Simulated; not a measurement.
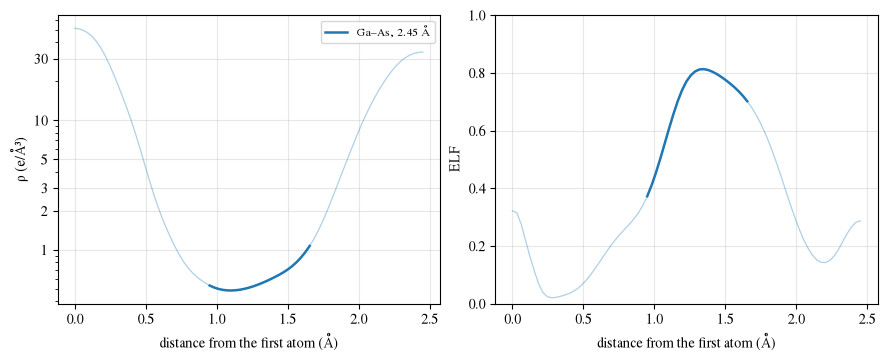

The picture shows: GaAs. Valence pseudo-density and electron localisation function along straight lines between neighbouring atoms. Thin, pale parts lie inside the atomic spheres.

Space group P6₃mc; a cell that goes back to a database of computed crystals (as listed there, or changed since), not necessarily the ambient phase.

Theory: Kohn-Sham DFT of a periodic cell, r2SCANh, built-in PAW.

The density is the valence pseudo-density of a PAW calculation; it isn't the true density close to the nuclei.

Input

```
crystal:
  lattice:
    - [3.9935904432, 0.0, 0.0]
    - [-1.9967952216, 3.4585507761, 0.0]
    - [0.0, 0.0, 6.58610919]
  atoms:
    - { symbol: As, position: [0.6666666667, 0.3333333333, 0.8740159] }
    - { symbol: As, position: [0.3333333333, 0.6666666667, 0.3740159] }
    - { symbol: Ga, position: [0.6666666667, 0.3333333333, 0.4999841] }
    - { symbol: Ga, position: [0.3333333333, 0.6666666667, 0.9999841] }
hamiltonian:
  xc: r2scanh
  pseudopotentials: { kind: paw }
kpoints:
  mp_grid: { grid: [4, 4, 2] }
  band_path:
    path:
      - [[0.0, 0.0, 0.0], [0.5, 0.0, 0.0], [0.3333333333, 0.3333333333, 0.0], [0.0, 0.0, 0.0], [0.0, 0.0, 0.5], [0.5, 0.0, 0.5], [0.3333333333, 0.3333333333, 0.5], [0.0, 0.0, 0.5]]
      - [[0.5, 0.0, 0.5], [0.5, 0.0, 0.0]]
      - [[0.3333333333, 0.3333333333, 0.0], [0.3333333333, 0.3333333333, 0.5]]
    npoints: 4
scf:
  occupations: { method: fermi_dirac, width: 0.05 }
  n_extra_bands: 10
output:
  forces: true
  stress: true
  eigenvalues: true
  fatbands: false
  write_density: true
  write_potential: true
  elf: true
  volumetric_format: npy
```

Run with:

```sh
dft run input.yaml --threads 2 --pin off --max-ram 5632MiB --backend cpu --events-out ev --progress --plain --runs-dir out
```

Below, planes, directions and counts refer to the conventional cell (a = 3.99 Å, b = 3.99 Å, c = 6.59 Å, α = 90.00°, β = 90.00°, γ = 120.00°).

What can be read from the curves?

Ga–As (2.45 Å): the density is about 0.51 e/Å³ at the midpoint; the ELF peaks at about 0.80 between the atoms, as expected for a covalent bond.

Cost: the r2SCANh band structure behind this (4 atoms in its input) took 14 min (wall time) on 2 threads of Intel Xeon at 2.5 GHz (Skylake/Cascade Lake), with a peak memory of 1.3 GiB. The host was shared with other jobs. The program was a development build.
